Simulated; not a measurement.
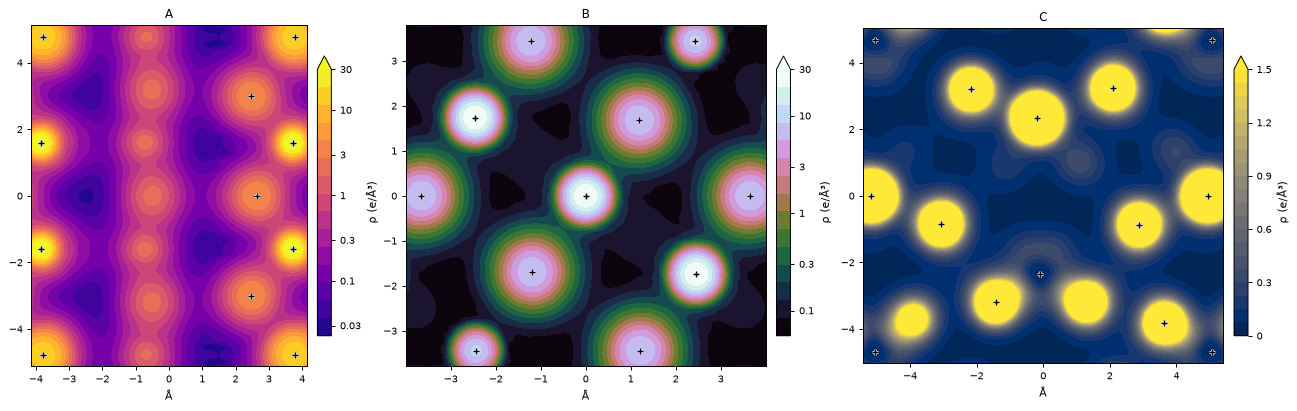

The valence pseudo-density of 3 systems, each on a plane through atoms (crosses mark nuclei in the plane).

Theory: DFT PBEsol, scalar-relativistic, plane waves, PAW.

System 1: Ga$_{17}$HgN$_{18}$ (cell charge −1, with a compensating background) (cell with a defect), the (101) plane of the calculation cell. 

```yaml
crystal:
  lattice:
    - [-4.77420, 2.75639, 5.18520]
    - [0.00000, -5.51277, 5.18520]
    - [4.77420, 2.75639, 5.18520]
  atoms:
    - { symbol: Hg, position: [0.39304, 0.72637, 0.39304] }
    - { symbol: Ga, position: [0.72258, 0.38906, 0.38677] }
    - { symbol: Ga, position: [0.05573, 0.72011, 0.72258] }
    - { symbol: Ga, position: [0.05573, 0.05591, 0.38677] }
    - { symbol: Ga, position: [0.38677, 0.38906, 0.72258] }
    - { symbol: Ga, position: [0.72258, 0.72011, 0.05573] }
    - { symbol: Ga, position: [0.72087, 0.05420, 0.72087] }
    - { symbol: Ga, position: [0.05333, 0.38666, 0.05333] }
    - { symbol: Ga, position: [0.38677, 0.05591, 0.05573] }
    - { symbol: Ga, position: [0.78301, 0.77929, 0.44596] }
    - { symbol: Ga, position: [0.10776, 0.44110, 0.44368] }
    - { symbol: Ga, position: [0.44596, 0.77929, 0.78301] }
    - { symbol: Ga, position: [0.44596, 0.11634, 0.44596] }
    - { symbol: Ga, position: [0.77685, 0.44511, 0.77685] }
    - { symbol: Ga, position: [0.10776, 0.77702, 0.10776] }
    - { symbol: Ga, position: [0.11177, 0.11018, 0.77685] }
    - { symbol: Ga, position: [0.44368, 0.44110, 0.10776] }
    - { symbol: Ga, position: [0.77685, 0.11018, 0.11177] }
    - { symbol: N, position: [0.53362, 0.86695, 0.53362] }
    - { symbol: N, position: [0.84499, 0.51489, 0.51294] }
    - { symbol: N, position: [0.18156, 0.84627, 0.84499] }
    - { symbol: N, position: [0.18156, 0.17833, 0.51294] }
    - { symbol: N, position: [0.51294, 0.51489, 0.84499] }
    - { symbol: N, position: [0.84499, 0.84627, 0.18156] }
    - { symbol: N, position: [0.84739, 0.18073, 0.84739] }
    - { symbol: N, position: [0.17930, 0.51263, 0.17930] }
    - { symbol: N, position: [0.51294, 0.17833, 0.18156] }
    - { symbol: N, position: [0.58856, 0.54997, 0.21664] }
    - { symbol: N, position: [0.90222, 0.23555, 0.23686] }
    - { symbol: N, position: [0.21664, 0.54997, 0.58856] }
    - { symbol: N, position: [0.21664, 0.92189, 0.21664] }
    - { symbol: N, position: [0.57119, 0.24152, 0.57119] }
    - { symbol: N, position: [0.90222, 0.57019, 0.90222] }
    - { symbol: N, position: [0.90818, 0.90452, 0.57119] }
    - { symbol: N, position: [0.23686, 0.23555, 0.90222] }
    - { symbol: N, position: [0.57119, 0.90452, 0.90818] }
```

System 2: Zr$_{5}$Si$_{6}$O$_{24}$ (cell charge −4, with a compensating background) (cell with a defect), the (110) plane of the calculation cell. The program warned that a starting moment wasn't kept; spin-polarised, but the moments vanished.

System 3: LiMg$_{15}$O$_{16}$ (cell with a defect), the (001) plane of the calculation cell. Spin-polarised.

Which map belongs to which system?

Panel A is system 1, Ga$_{17}$HgN$_{18}$: the plane holds Hg, Ga and N. Ga–N (1.89 Å): the density is about 0.84 e/Å³ at the midpoint. Panel B is system 3, LiMg$_{15}$O$_{16}$: the plane holds Li, Mg and O. Mg–O (2.06 Å): the density is about 0.37 e/Å³ at the midpoint. Panel C is system 2, Zr$_{5}$Si$_{6}$O$_{24}$: the plane holds Zr, Si and O. Si–O (1.60 Å): ρ at the midpoint is about 1.4 e/Å³.

Cost: 3 timed runs behind this (PBEsol relaxation; inputs of 32 to 36 atoms) needed 14 to 64 s of wall time each, on 8 threads of Arm Neoverse V1 or Arm Neoverse V2. Launch command: `dft run input.yaml --threads 8 --pin off --max-ram 16384MiB --backend cpu --events-out ev --progress --plain --runs-dir out`. The hosts were shared with other jobs. The program was a development build.
